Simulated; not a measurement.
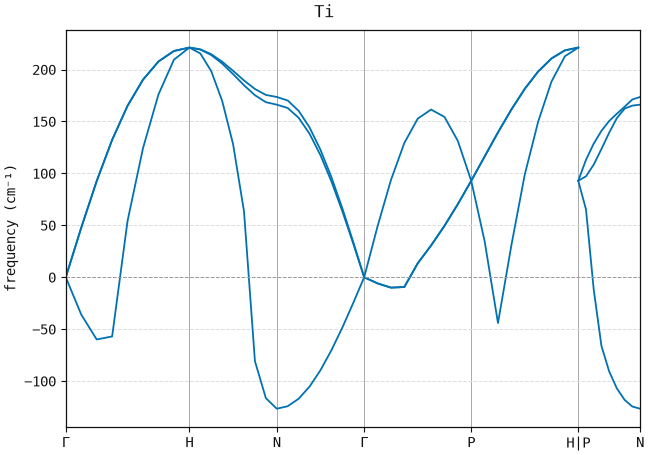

The picture above shows the phonon dispersion along Γ–H–N–Γ–P–H|P–N for Ti, space group Im-3m (No. 229). Imaginary frequencies are drawn as negative.

The given structure:
```yaml
crystal:
  lattice:
    - [-1.63273, 1.63273, 1.63273]
    - [1.63273, -1.63273, 1.63273]
    - [1.63273, 1.63273, -1.63273]
  atoms:
    - { symbol: Ti, position: [0.00000, 0.00000, 0.00000] }
```

Method: harmonic phonon frequencies at points of high symmetry, interpolated from the force constants of a q mesh with the long-range term in polar insulators, imaginary frequencies are negative; plane waves with PAW datasets, Γ-centred k mesh. Level: PBE, no spin polarisation.

```
       setting            value
   wave cutoff           420 eV
        k mesh         20×20×20
   occupations      Fermi–Dirac
smearing width          0.15 eV
      pressure            0 GPa
 phonon method  linear response
        q mesh            2×2×2
```

This calculation gives: highest frequency on the path 221.2 cm⁻¹, lowest frequency at P 92.9 cm⁻¹ and lowest frequency on the path 126.6i cm⁻¹.

Now the cell is compressed by 2.0 % in volume, to 17.06 Å³/atom. What happens?

The highest frequency on the path rises from 221.2 to 228.0 cm⁻¹ (+3.1 %), the lowest frequency at P rises from 92.9 to 96.2 cm⁻¹ (+3.6 %) and the lowest frequency on the path goes from 126.6i to 127.7i cm⁻¹. The shift of the highest frequency on the path amounts to a Grüneisen parameter of 1.50. Both cells are dynamically unstable.

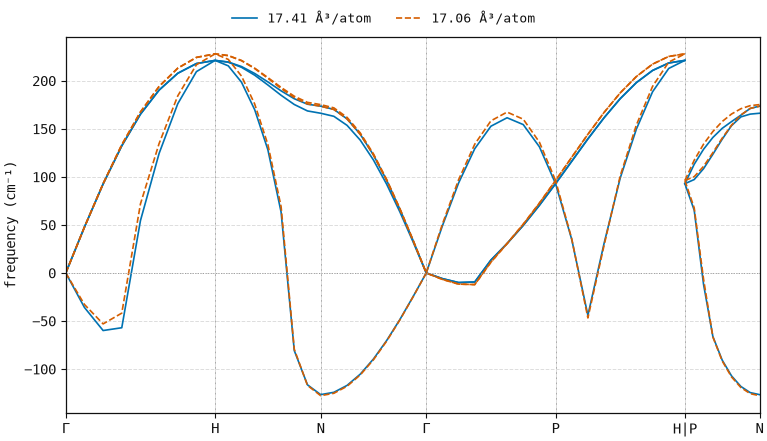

The two results together.

For both, limits of the calculation: metal sensitive to the k mesh; vibrations at or below zero.

Run times: of two timed runs behind this (PBE phonon), the shorter needed 78 s of wall time and the longer 82 s, on one thread of Intel Xeon Platinum 8259CL (Skylake/Cascade Lake). Launch command: `dft run input.yaml --threads 1 --pin off --max-ram 3072MiB --backend cpu --events-out ev --progress --plain --runs-dir out`. The hosts were shared, and the program was a development build.
